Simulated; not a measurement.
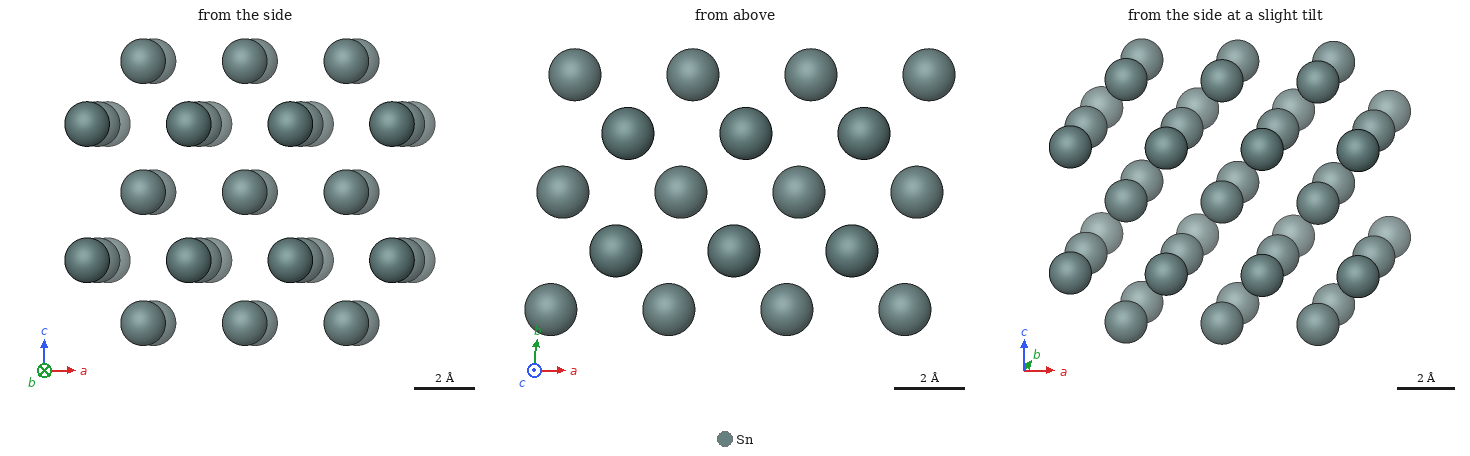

A spheres-only picture of a periodic slab, seen from the side, from above and from the side at a slight tilt. The surface normal points up in side views; the vacuum is left out. 3×2 cells are drawn in the plane, with atoms at the edges repeated.

The cell holds 5 Sn. The slab was cut from bulk Sn (I4/mmm).

Read the thickness off the scale bar.

About 9 Å from the lowest to the highest atom.

Give the sequence of planes from the top.

Five planes: Sn / Sn / Sn / Sn / Sn.

Give the Miller indices of the face.

(1 1 0).

Theory: DFT PBEsol, scalar-relativistic, plane waves, PAW. Numerical settings: a basis cut at 420 eV, k-points on a 10×10×1 grid, Gaussian smearing of 0.1 eV, no spin polarisation.

How much energy takes an electron from the Fermi level to the vacuum on each side?

4.10 eV on both faces.

Origin of the cell: a structure based on an entry of the Crystallography Open Database, from which, or from its relaxed cell, a slab was cut. The atoms were relaxed in a fixed cell with the program, DFT PBEsol, scalar-relativistic, plane waves, PAW.

Cost: a run of the PBEsol relaxation behind this (5 atoms in its input) took 82 s of wall time on one thread of Intel Xeon 6975P-C (Granite Rapids), with a peak memory of 0.64 GiB. Command: `dft run input.yaml --threads 1 --pin off --max-ram 2560MiB --backend cpu --events-out ev --progress --plain --runs-dir out`. The host was shared, and the program was a development build.
